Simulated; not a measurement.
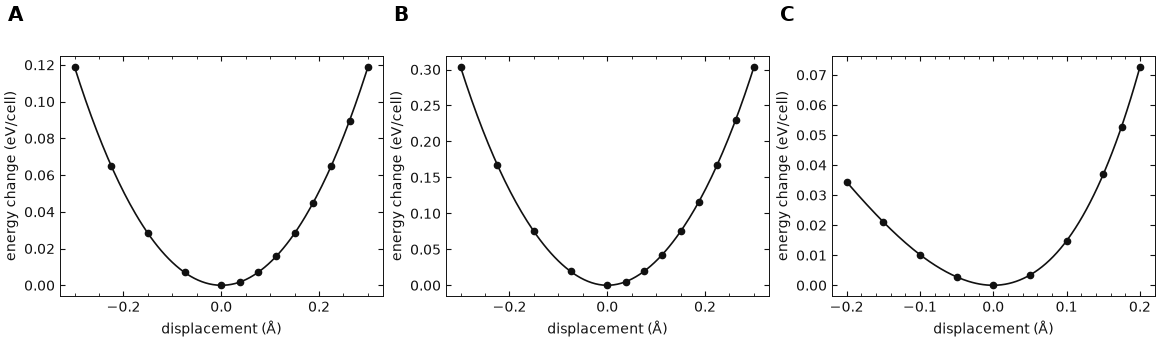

Each panel shows the energy change against displacement for one of these solids: CuI, F-43m (No. 216), 27.9 Å³/atom, moved element I, direction [-0.57735, -0.57735, -0.57735]; MgSe, Fm-3m (No. 225), 20.2 Å³/atom, moved element Mg, direction [0.0, -0.70711, -0.70711]; ZrC, Fm-3m (No. 225), 13.0 Å³/atom, moved element Zr, direction [0.70711, -0.70711, 0.0].

Calculation: all atoms of one element of a crystal moved along a line, all else fixed, by plane-wave density functional theory with PAW datasets, free energies less that of the undisturbed cell, pressure positive in compression; scalar-relativistic. Level: PBE, no spin polarisation.

Q: Which panel belongs to which solid?

A: A is MgSe (energy change from 0.0000 eV/cell to 0.1188 eV/cell); B is ZrC (energy change from 0.0000 eV/cell to 0.3034 eV/cell); C is CuI (energy change from 0.0000 eV/cell to 0.0726 eV/cell).

For CuI, limits of the calculation: reference crystal is not relaxed.

For MgSe, limits of the calculation: reference crystal is not relaxed.

For ZrC, limits of the calculation: reference crystal is not relaxed.

Timing: 26 of the runs behind this (PBE single point; inputs of 2 atoms) needed 1.3 to 26 s of wall time each (median 5.9 s), on one thread of Arm Neoverse V1 or Arm Neoverse V2. The hosts were shared, so the times are rough. The program was a development build.
